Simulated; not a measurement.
# Calculations on Ti

**1. Relaxation**

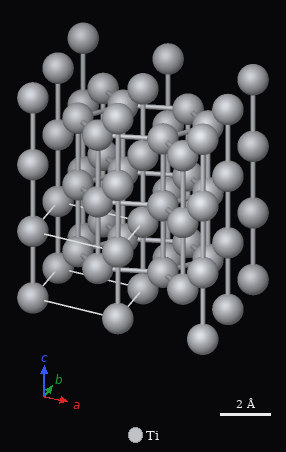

Starting structure of a crystal of Ti (set up in P6/mmm). The picture is a ball-and-stick view of the cell of the calculation, repeated 2 × 2 × 3 with one cell outlined, seen slightly off an axis.

Case: biaxial strain in the a-b plane of +2.0 %; c and atoms relaxed.

Computed with DFT r2SCAN, scalar-relativistic, plane waves, PAW.

Input file:
```yaml
crystal:
  lattice:
    - [4.6593821385, 0.0, 0.0]
    - [-2.3296910692, 4.0351432979, 0.0]
    - [0.0, 0.0, 2.7906681811]
  atoms:
    - { symbol: Ti, position: [0.0, 0.0, 0.0] }
    - { symbol: Ti, position: [0.3333333333, 0.6666666667, 0.5] }
    - { symbol: Ti, position: [0.6666666667, 0.3333333333, 0.5] }
basis:
  ecutwfc: 500
kpoints:
  mp_grid: { grid: [12, 12, 18] }
hamiltonian:
  xc: r2scan
scf:
  occupations: { method: gaussian, width: 0.1 }
output:
  forces: true
  stress: true
  eigenvalues: true
  write_density: true
  write_potential: true
  elf: true
  volumetric_format: npy
relax:
  adjacent_minimum: "off"
  f_tol: 0.008
  max_steps: 40
  cell: { stress_tol: 0.015, fix: [a, b, gamma] }
```

Command:
```bash
dft run input.yaml --threads 1 --pin off --max-ram 2560MiB --backend cpu --events-out ev --progress --plain --runs-dir out
```

### Where does the relaxation end?

No atom moves by more than 0.005 Å relative to the cell. The drawn cell changes as follows: a = b unchanged at 4.659 Å, c 2.791 → 2.804 Å (+0.5 %); the volume changes by +0.5 %. Some distances before and after: Ti1–Ti1 2.791 → 2.804 Å. The space group stays P6/mmm (No. 191). After 3 accepted moves (4 points after the start) the energy has fallen by 1.1 meV per cell of the calculation. All forces vanish by symmetry, so only the cell relaxes. The pressure goes from −2.90 to −3.47 GPa. The SCF was repeated once at an unchanged geometry on a basis and grid sized afresh for the cell, which shifted the energy by 0.1 meV per cell of the calculation at most. The run took 2.9 min on 1 thread of Arm Neoverse V1 (shared host), peak memory 0.64 GiB.

History of the run:

```tsv
step	E − E(0), meV/atom	pressure, GPa	volume, Å³/atom	note
0	0.00	-2.90	17.489	
1	-0.04	-3.92	17.646	
2	-0.31	-3.48	17.577	
3	-0.31	-3.47	17.575	
4	-0.36	-3.47	17.575	same geometry, new basis
```

**2. Relaxation**

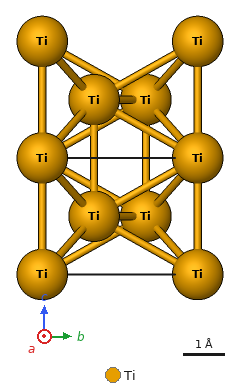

Starting structure of a crystal of Ti (set up in P6/mmm). The picture is a ball-and-stick view of the cell of the calculation, repeated 1 × 1 × 2 with one cell outlined, seen along the a axis.

Case: biaxial strain in the a-b plane of -3.0 %; c and atoms relaxed.

Theory: DFT r2SCAN, scalar-relativistic, plane waves, PAW.

Input
```yaml
crystal:
  lattice:
    - [4.4309810533, 0.0, 0.0]
    - [-2.2154905266, 3.8373421558, 0.0]
    - [0.0, 0.0, 2.8754050692]
  atoms:
    - { symbol: Ti, position: [0.0, 0.0, 0.0] }
    - { symbol: Ti, position: [0.3333333333, 0.6666666667, 0.5] }
    - { symbol: Ti, position: [0.6666666667, 0.3333333333, 0.5] }
basis:
  ecutwfc: 500
kpoints:
  mp_grid: { grid: [12, 12, 18] }
hamiltonian:
  xc: r2scan
scf:
  occupations: { method: gaussian, width: 0.1 }
output:
  forces: true
  stress: true
  eigenvalues: true
relax:
  adjacent_minimum: "off"
  f_tol: 0.008
  max_steps: 40
  cell: { stress_tol: 0.015, fix: [a, b, gamma] }
```

Run as
```bash
dft run input.yaml --threads 1 --pin off --max-ram 2560MiB --backend cpu --events-out ev --progress --plain --runs-dir out
```

Q: Where does the relaxation end?

A: After 2 accepted moves (4 points after the start) the energy has fallen by 0.3 meV per atom. All forces vanish by symmetry, so only the cell relaxes. The pressure goes from 5.17 to 5.79 GPa. The line search rejected the trial step at point 1 of the run, counted from 0. The SCF was repeated once at an unchanged geometry on a basis and grid sized afresh for the cell, which shifted the energy by less than 0.05 meV per atom at most. The atoms keep their places relative to the cell (all moves are under 0.005 Å). Cell: a = b unchanged at 4.431 Å, c 2.875 → 2.863 Å (−0.4 %). Volume −0.4 %. Some distances before and after: Ti1–Ti1 2.875 → 2.863 Å. The space group stays P6/mmm (No. 191). Cost: 2.5 min on 1 thread of Arm Neoverse V1, on a shared host, peak memory 0.62 GiB.

History of the run:

```csv
step,"E − E(0), meV/atom","pressure, GPa","volume, Å³/atom",note
0,0.00,5.17,16.297,
1,0.03,6.56,16.140,rejected
2,-0.31,5.78,16.226,
3,-0.31,5.80,16.225,
4,-0.27,5.79,16.225,"same geometry, new basis"
```

**3. A change**

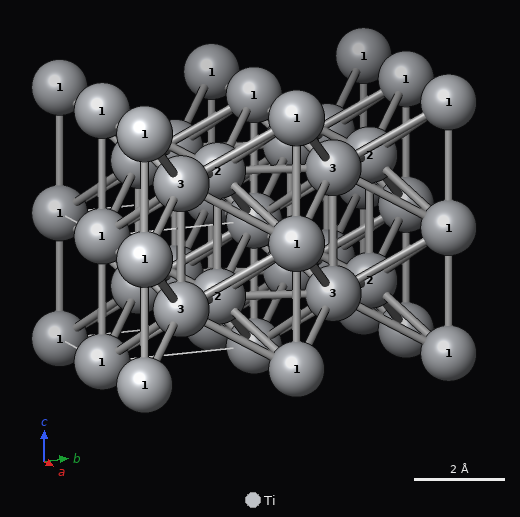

Reference structure: solid Ti (set up in P6/mmm). A ball-and-stick model of the cell of the calculation, repeated 2 × 2 × 2 with one cell outlined, seen slightly off an axis.

Method: DFT r2SCAN, scalar-relativistic, plane waves, PAW. (plane-wave cutoff 500 eV; k-point mesh 12 × 12 × 18; occupations gaussian; smearing width 0.1 eV; no spin polarisation)

Now this is done to it. Biaxial strain in the a–b plane, +3.0 %, is applied. The c axis and the atoms are relaxed.

Question: What is the effect?

Answer: Energy change: +24.7 meV per atom. Pressure: 0.0 GPa before, −5.1 GPa after. The principal stresses (compression positive) are 0.0 GPa along c and −7.6 GPa across it. Cell: a = b 4.568 → 4.705 Å (+3.0 %), c 2.825 → 2.796 Å (−1.0 %). Volume +5.0 %. No atom moves by more than 0.005 Å relative to the cell. Near-neighbour distances before and after: Ti–Ti 2.637 → 2.716 Å, Ti–Ti 2.992 → 3.055 Å, Ti–Ti 2.825 → 2.796 Å. The space group stays P6/mmm (No. 191).

Drawn alike, the variant:

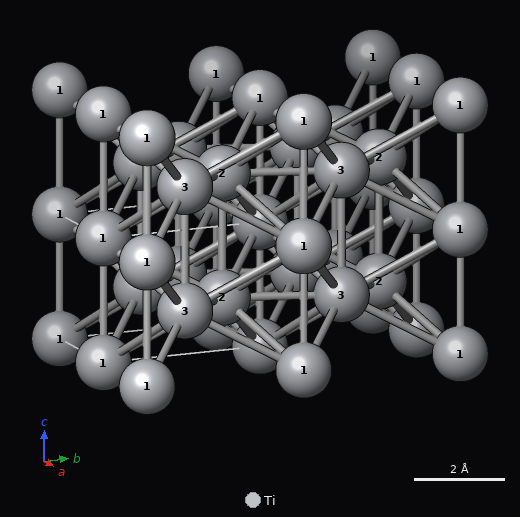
